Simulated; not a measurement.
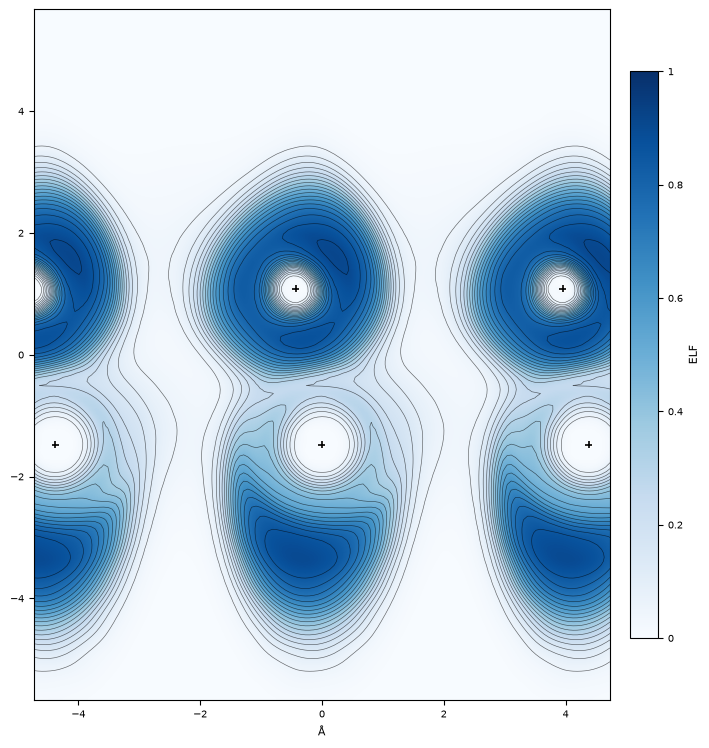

The ELF on a plane through atoms (crosses mark nuclei in the plane).

Level of theory: DFT PBE+D3(BJ), scalar-relativistic, plane waves, PAW.

Candidates:
A. SnS (slab), a = 4.05 Å, b = 4.38 Å, c = 31.87 Å, α = 90.00°, β = 90.00°, γ = 90.00°. 
B. SnO, a = 3.84 Å, b = 3.84 Å, c = 9.52 Å, α = 90.00°, β = 90.00°, γ = 90.00°. Space group P4/nmm.

### Which candidate gave the map?

Candidate A: SnS on the (100) plane of the calculation cell, a cut from vacuum to vacuum, which holds Sn and S. Sn–S (2.60 Å): the ELF peaks at about 0.85 in the valence shell of S, 0.9 Å from its nucleus, and is about 0.55 at the midpoint.

Time and hardware: of two timed runs behind this (PBE+D3(BJ) single point), the shorter needed 21 s of wall time and the longer 23 s, on 2 threads of AMD EPYC 7R43 (Zen 3) or Intel Xeon Platinum 8488C (Sapphire Rapids). Shared hosts; development build.
